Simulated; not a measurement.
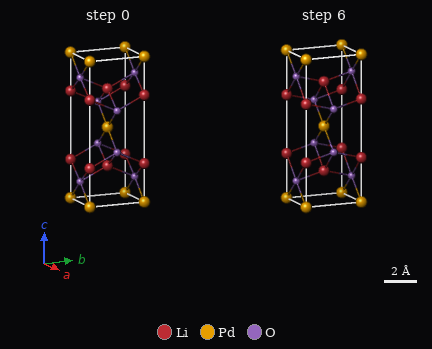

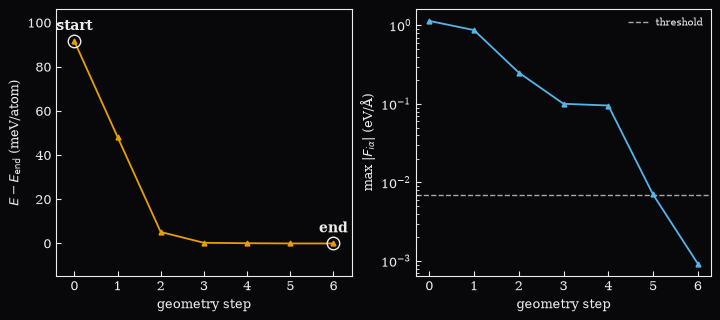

First and last geometry of a relaxation of solid Li₂PdO₂ (set up in Immm) (coarse preliminary run), with the history of the run. A ball-and-stick model of the conventional cell (2 times the calculation's cell), seen slightly off an axis. Lengths and directions refer to the drawn axes.

Case: input drawn at random.

These are results of DFT PBE, scalar-relativistic, plane waves, PAW, not measurements. Set-up: plane-wave cutoff 590 eV; k-point mesh 2 × 2 × 2; occupations fixed; no spin polarisation; cell relaxed at fixed shape; force threshold 0.007 eV/Å; at most 30 steps.

Question: Did the run converge, and what did it change?

Answer: The run was cut off at its time limit before it had confirmed the relaxation, so the last structure need not be the relaxed one. Over 6 geometry steps the energy falls by 91.7 meV per atom. Largest force component: 1.1 eV/Å at the start, 0.00092 eV/Å at the end. Pressure: 10.31 GPa at the start and 0.01 GPa at the end. The largest moves relative to the cell, 0.35 Å, are those of Li atoms. By element the largest moves are Li 0.35 Å, O 0.03 Å. Pd stays in place. The volume changes by +4.4 %, with a 2.975 → 3.018 Å (+1.4 %), b 3.740 → 3.794 Å (+1.4 %), c 9.354 → 9.489 Å (+1.4 %). Among the contacts that change: Li–Pd 2.479 → 2.862 Å, Li–O 1.875 → 2.110 Å, Li–Li 2.406 → 2.614 Å, Li–O 2.059 → 1.961 Å. Among the angles between lasting bonds that change: O–Li–O 130.6° → 150.8°, Li–O–Li 130.6° → 150.8°, Li–O–Li 105.0° → 91.3°. The space group stays Immm (No. 71).

```tsv
step	E − E(0), meV/atom	largest force component, eV/Å	pressure, GPa	volume, Å³/atom
0	0.00	1.1442	10.31	10.408
1	-43.39	0.8732	4.39	10.652
2	-86.47	0.2513	-0.20	10.861
3	-91.38	0.1005	0.12	10.825
4	-91.57	0.0957	0.24	10.867
5	-91.68	0.0070	-0.11	10.876
6	-91.68	0.0009	0.01	10.866
```

Run time: the PBE cell relaxation behind this (5 atoms in its input) was stopped at its time limit after 45 s of wall time on one thread (processor not recorded). Launch command: `dft run input.yaml --threads 1 --pin off --max-ram 1331MiB --backend cpu --events-out ev --progress --plain --runs-dir out`. The program was a development build.
